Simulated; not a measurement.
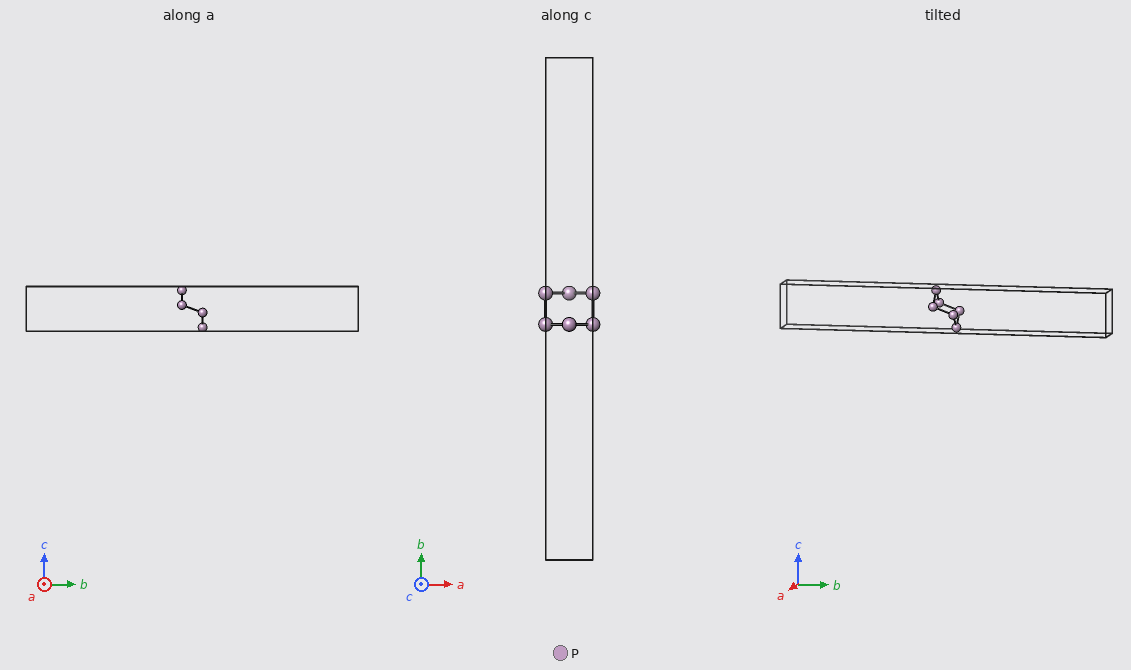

View along the a axis, along the c axis and slightly off an axis, drawn as a ball-and-stick model. The simulation cell is drawn as a box. Cell: a = 3.186 Å, b = 33.829 Å, c = 4.550 Å, α = 90.00°, β = 90.00°, γ = 90.00°.

The element is phosphorus. The cell holds four atoms. P is coordinated by three P in a trigonal pyramidal arrangement at about 2.2 Å. The contacts within bonding distance build P layers parallel to (010).

Starting structure: a structure listed in the Materials Project. Later steps of the study changed the cell or its atoms. The program was used for an electronic-structure calculation on it.

Cost: the run behind this (4 atoms in its input, 2 SCF iterations) took 19 s (wall time) on one thread of Arm Neoverse V2, with a peak memory of 0.55 GiB. The host was shared with other jobs. The program was a development build.
